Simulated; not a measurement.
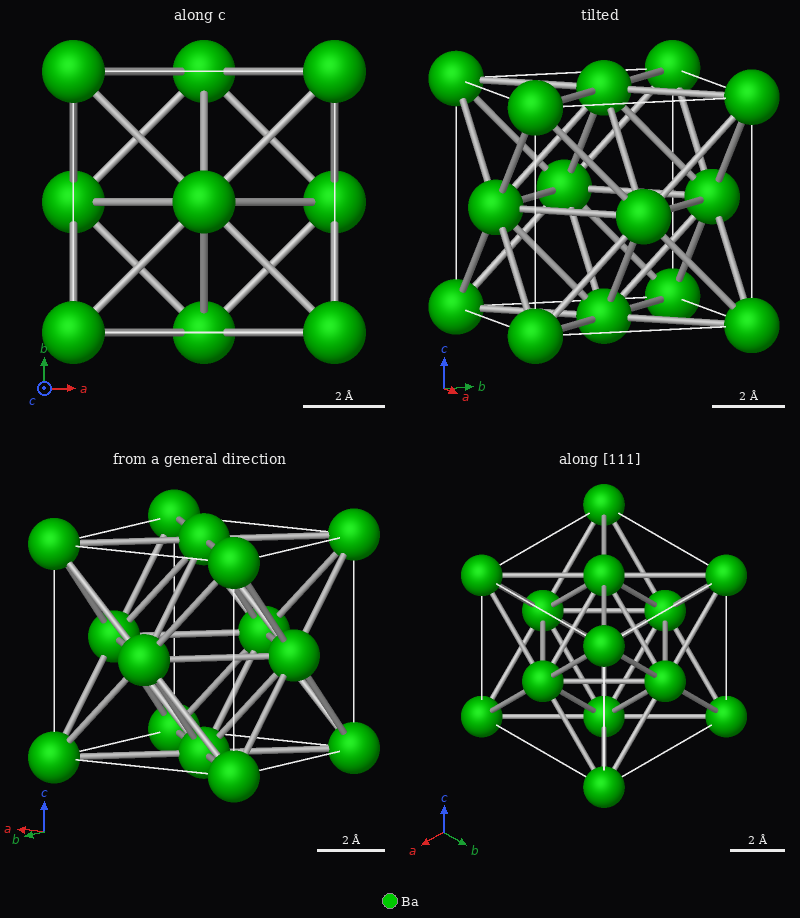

The image is a ball-and-stick drawing of a crystal, viewed along the c axis, slightly off an axis, from a general direction and along [111]. The parallelepiped is the conventional unit cell.

Cell constants: a = 6.47 Å, b = 6.47 Å, c = 6.47 Å, α = 90.00°, β = 90.00°, γ = 90.00°.

> What is the number of atoms per cell?

4 (barium), counting shared atoms by their share.

> Identify the Bravais lattice.

Face-centred cubic.

> Space group?

Fm-3m (No. 225), with Ba on 4a.

> Which prototype does it follow?

Face-centred cubic (Cu type).

> How do the bonded atoms link up through the crystal?

The bonds build a three-dimensional framework.

Source of the structure: a structure listed in the Materials Project. Earlier steps of the study may have refined or changed the cell and positions. An electronic-structure calculation with the program was run on it.

Time and hardware: the r2SCAN single point behind this took 13 s of wall time on one thread (processor not recorded). The program was a development build.
